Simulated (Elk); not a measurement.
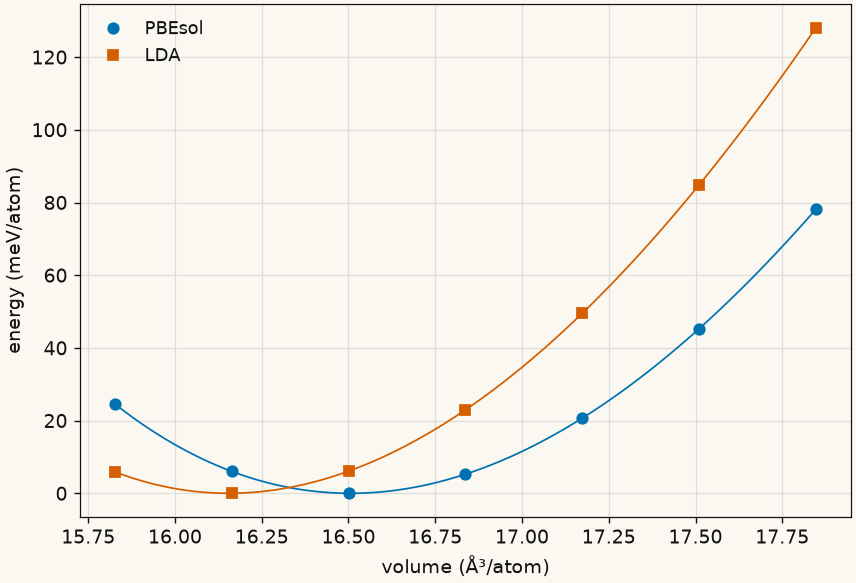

The plot gives the computed energy against volume, with one curve for each functional, for TaW (space group Cmmm).

Calculation (Elk 11.2.3 (patched build)): all-electron LAPW DFT, no spin polarisation; energies at scaled volumes of the given cell, shape and fractions fixed, counted from the fit's minimum, third-order Birch-Murnaghan fit. All runs: no spin polarisation.

| setting | value |
| --- | --- |
| k mesh | 10×10×6 |
| occupations | Fermi–Dirac |
| smearing width | 0.05 eV |
| potentials | APW+lo converged |

### Order the curves by fitted equilibrium volume, smallest first.

LDA 16.155, PBEsol 16.506 Å³/atom.

### Order the curves by fitted bulk modulus, smallest first.

PBEsol 262.3, LDA 273.6 GPa.

Keep in mind: the atomic fractions, and in a volume scan the shape, are frozen while scaling, which makes layered, chain and framework solids too stiff.

The computed values:

PBEsol:
| volume (Å³/atom) | energy (meV/atom) |
| --- | --- |
| 15.83 | 24.55 |
| 16.16 | 6.03 |
| 16.50 | 0.00 |
| 16.84 | 5.24 |
| 17.17 | 20.70 |
| 17.51 | 45.29 |
| 17.85 | 78.19 |

LDA:
| volume (Å³/atom) | energy (meV/atom) |
| --- | --- |
| 15.83 | 6 |
| 16.16 | 0 |
| 16.50 | 6 |
| 16.84 | 23 |
| 17.17 | 50 |
| 17.51 | 85 |
| 17.85 | 128 |

Wall-clock times with 2 atoms in the input: PBEsol single point, 39 min on 2 threads of Arm Neoverse V1; LDA equation of state, 54 min on 2 threads of Intel Xeon at 2.5 GHz (Skylake/Cascade Lake). Launch command: `OMP_NUM_THREADS=2 elk`. Each time covers all that its run computed. The hosts were shared with other jobs.
